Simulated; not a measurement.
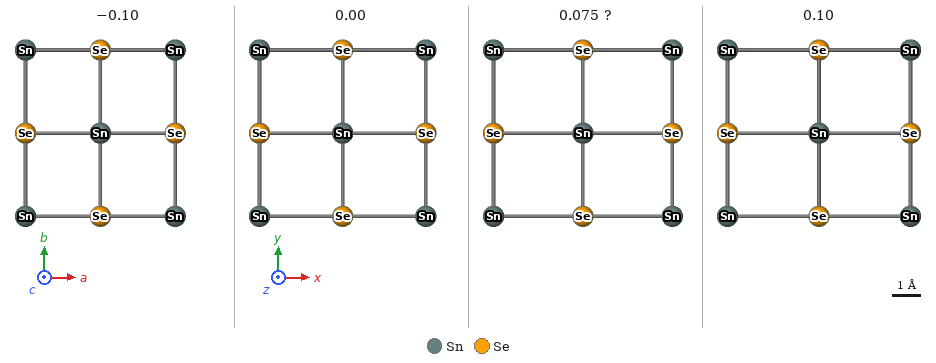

A scan of crystalline SnSe (Fm-3m): the cell is strained along x alone, with the atoms kept at their fractional coordinates. x, y and z are the Cartesian axes of the input. The picture is a ball-and-stick view of the conventional cell (4 times the calculation's cell), seen along the c axis. Lengths and directions refer to the drawn axes.

Method: DFT PBEsol, scalar-relativistic, plane waves, PAW. Set-up: plane-wave cutoff 420 eV; k-point mesh 8 × 8 × 8; occupations gaussian; smearing width 0.05 eV; no spin polarisation. Energies (free energies at the smearing named) are counted from the relaxed crystal.

```
 strain  E − E(ref) (meV/atom)
−0.1000                  177.3
−0.0750                   91.0
−0.0500                   36.6
−0.0250                    8.3
 0.0000                    0.0
 0.0250                    6.8
 0.0500                   24.4
 0.0750                      ?
 0.0875                   64.2
 0.1000                   79.8
```

Question: Estimate the missing energy from the other rows, and compare with the calculation.

Answer: A straight line between the two neighbours gives 50.9 meV/atom. A cubic through the four nearest rows (0.0250, 0.0500, 0.0875, 0.1000) gives, with Lagrange weights, (−0.0667)(6.8) + (0.3333)(24.4) + (1.0667)(64.2) + (−0.3333)(79.8) = 49.6 meV/atom. The calculation gives 49.6 meV/atom, so the cubic is right to the digits shown and the straight line 1.3 meV/atom too high, as the curve bends upwards here.

The whole profile:

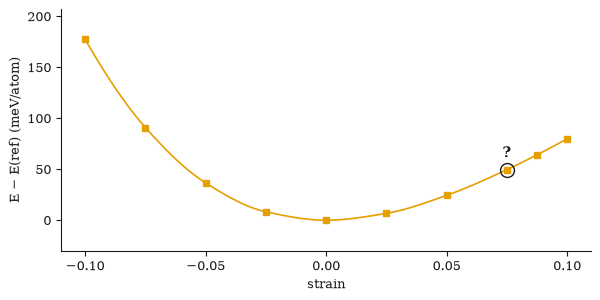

Time and hardware: 10 of the runs behind this (PBEsol single point; inputs of 2 atoms) took 2.1 to 3.9 s of wall time each (median 3.7 s), on one thread (processor not recorded). The program was a development build.
